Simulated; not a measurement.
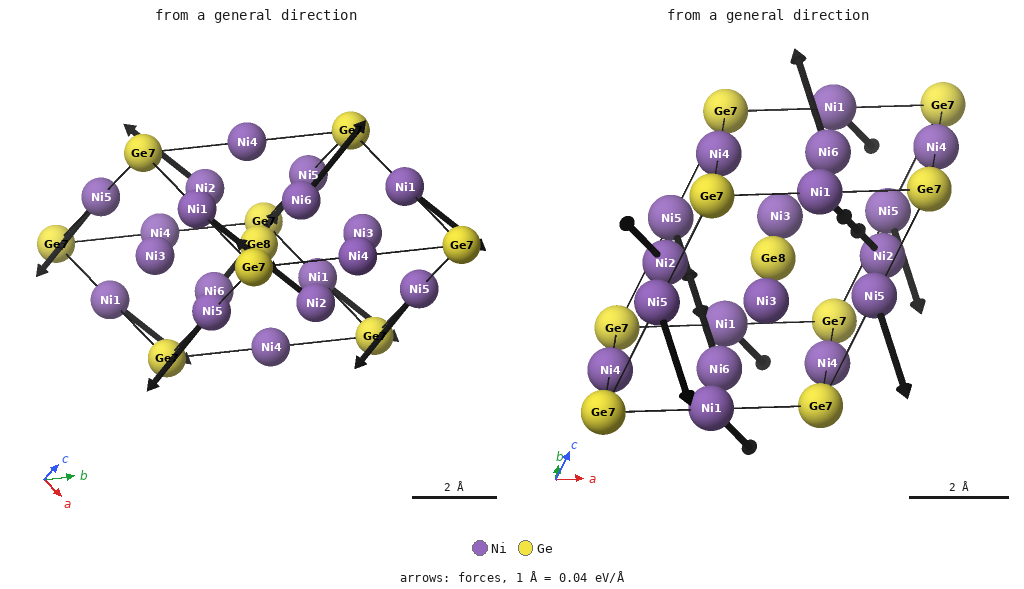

Shown here is a spheres-only view of the crystal, taken from two general directions. The wireframe shows the simulation cell. The arrows are the computed forces on the atoms.

System: Ni$_{3}$Ge. Setup: unnamed code, DFT PBEsol, scalar-relativistic, plane waves, PAW; an energy cutoff of 420 eV, k-point mesh 12×12×12, Gaussian smearing of 0.15 eV, no spin polarisation (a spin-restricted run, not always the ground state).

**Is this an equilibrium geometry?**

No. The atoms still feel forces of up to about 0.082 eV/Å, above a usual threshold of 0.01 to 0.03 eV/Å.

**Which atom is furthest from force balance?**

Ni1, Ni2, Ni5 and Ni6, about 0.082 eV/Å.

The structure comes from a structure listed in the Materials Project. The cell was then strained or its atoms displaced on purpose. It was run through an electronic-structure code as a DFT input.

The PBEsol single point behind this (8 atoms in its input) took 15 s on 2 threads of AMD EPYC 9R45 (Zen 5), with a peak memory of 1.1 GiB. The host was shared with other jobs. The program was a development build.
